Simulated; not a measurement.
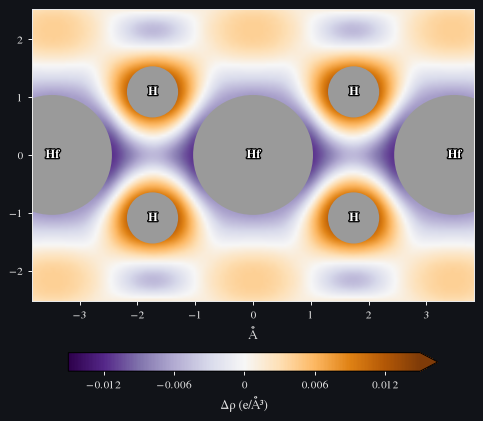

HfH₂: difference of two self-consistent densities at the same geometry, ρ(r2SCAN) − ρ(PBE), on the (100) plane of the conventional cell. Grey discs cover the cores, where the PAW densities can't be compared. Cores are masked to 1.0 Å (Hf) and 0.4 Å (H).

Space group I4/mmm.

Both runs: unnamed code, scalar-relativistic, plane waves and PAW, same cutoff, k-points and PAW files (made with PBE).

```xyz
6
Lattice="3.4780 0.0000 0.0000 0.0000 3.4780 0.0000 0.0000 0.0000 4.3610" Properties=species:S:1:pos:R:3 pbc="T T T"
Hf    0.0000    0.0000    0.0000
Hf    1.7390    1.7390    2.1805
H     0.0000    1.7390    1.0902
H     1.7390    0.0000    3.2707
H     1.7390    0.0000    1.0902
H     0.0000    1.7390    3.2707
```

Q: What differs between the two levels of theory?

A: Against PBE, and outside the masked cores, the largest gain lies at the edge of the masked core of H, and the largest loss lies at the edge of the masked core of Hf.
Bader charges are Hf +1.51 and H −0.76 e with PBE and Hf +1.61 and H −0.81 e with r2SCAN.
At this volume the pressure is −1 GPa with PBE and −3 GPa with r2SCAN.

Cost: of two timed runs behind this (inputs of 3 atoms), the shorter needed 40 s of wall time and the longer 46 s, on one thread of Arm Neoverse N1. Launch command: `dft run input.yaml --threads 1 --pin off --max-ram 2560MiB --backend cpu --events-out ev --progress --plain --runs-dir out`. The hosts were shared with other jobs. The program was a development build.
